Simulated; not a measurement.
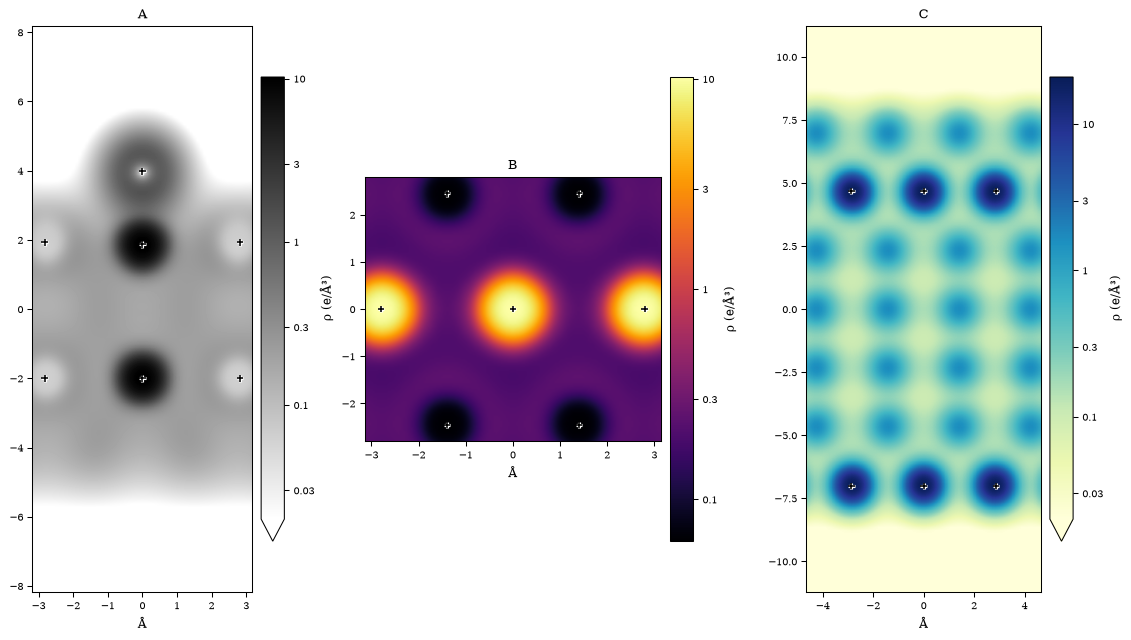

The valence pseudo-density of 3 systems, each on a plane through atoms (crosses mark nuclei in the plane).

These are results of DFT PBEsol, scalar-relativistic, plane waves, PAW, not measurements.

System 1: TiAl, the (101̄) plane of the conventional cell. Space group P4/mmm; computed without spin polarisation.

```
Ti Al
1.0
     2.79516    0.00000    0.00000
     0.00000    2.79516    0.00000
     0.00000    0.00000    4.03874
Ti Al
1 1
Cartesian
  0.0000 0.0000 0.0000
  1.3976 1.3976 2.0194
```

System 2: Ag (slab), the (100) plane of the calculation cell, a cut from vacuum to vacuum. Computed without spin polarisation.

```
Ag
1.0
     2.86874    0.00000    0.00000
    -1.43437    2.48440    0.00000
     0.00000    0.00000   29.03935
Ag
7
Direct
  0.00000 0.00000 0.25827
  0.66667 0.33333 0.33878
  0.33333 0.66667 0.41929
  0.66667 0.33333 0.50000
  0.33333 0.66667 0.58051
  0.00000 0.00000 0.66102
  0.33333 0.66667 0.74173
```

System 3: Ti₄Al₄S (slab), the (11̄0) plane of the calculation cell, a cut from vacuum to vacuum. Relaxed with some atoms or directions held in place (force components of up to 0.5 eV/Å remain); computed without spin polarisation.

```xyz
9
Lattice="3.9530 0.0000 0.0000 0.0000 4.0387 0.0000 0.0000 0.0000 24.9294" Properties=species:S:1:pos:R:3 pbc="T T T"
Ti    1.9765    0.0000    8.4999
Al    0.0000    2.0194    8.4999
Ti    0.0000    0.0000   10.4766
Al    1.9765    2.0194   10.4766
Ti    1.9765    0.0000   12.4375
Al    0.0000    2.0194   12.4777
Ti    0.0000    0.0000   14.3479
Al    1.9765    2.0194   14.4100
S     0.0000    0.0000   16.4572
```

Question: Which map belongs to which system?

Answer: Panel A is system 3, Ti₄Al₄S: the plane holds Ti, Al and S. Ti–S (2.11 Å): ρ is about 0.86 e/Å³ halfway. Panel B is system 1, TiAl: the plane holds Ti and Al. Ti–Ti (2.80 Å): ρ at the midpoint is about 0.24 e/Å³. Panel C is system 2, Ag: the plane holds Ag. Ag–Ag (2.87 Å): ρ is about 0.22 e/Å³ halfway.

Wall times: PBEsol cell relaxation (2 atoms), 13 s on one thread of Intel Xeon 6975P-C (Granite Rapids); PBEsol single point (7 atoms), 31 s on one thread of AMD EPYC 7R43 (Zen 3); PBEsol relaxation (9 atoms), 2.5 min on one thread of AMD EPYC 7R43 (Zen 3). Launch command: `dft run input.yaml --threads 1 --pin off --max-ram 2560MiB --backend cpu --events-out ev --progress --plain --runs-dir out`. Each time covers all that its run computed. The hosts were shared with other jobs. The program was a development build.
